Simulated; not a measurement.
TiO, space group Fm-3m (No. 225), a = 4.293 Å, b = 4.293 Å, c = 4.293 Å, α = 90.00°, β = 90.00°, γ = 90.00°

```json
{"site": "Ti", "Wyckoff": "4a", "x": "0.0000", "y": "0.0000", "z": "0.0000"}
{"site": "O", "Wyckoff": "4b", "x": "0.5000", "y": "0.0000", "z": "0.0000"}
```

Source: a calculation's input that goes back to an entry of the Crystallography Open Database (an earlier step may have relaxed or displaced it).

> Describe the coordination of Ti.

TiO6: an essentially ideal octahedron (coordination number 6, S = 0.00; next best trigonal prism, S = 16.7). Bonds: 6 × Ti–O 2.15 Å. The next neighbour, not counted, lies at 3.04 Å.

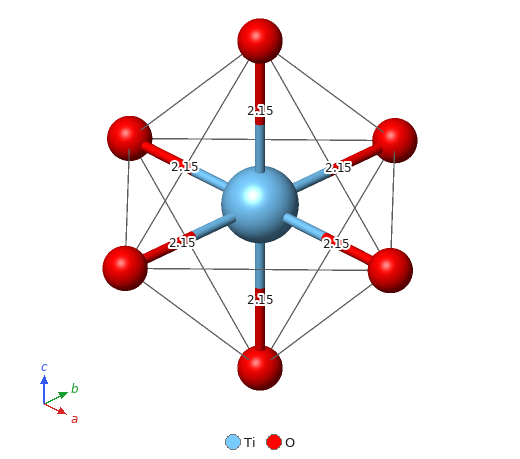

The polyhedron about Ti. The shape measure S (0 to 100) is the computed least-squares distance from an ideal polyhedron; S = 0 means ideal.

The calculation behind this (2 atoms in its input) needed 65 s of wall time on one thread of Arm Neoverse N1. The host was shared, so the time is rough. The program was a development build.
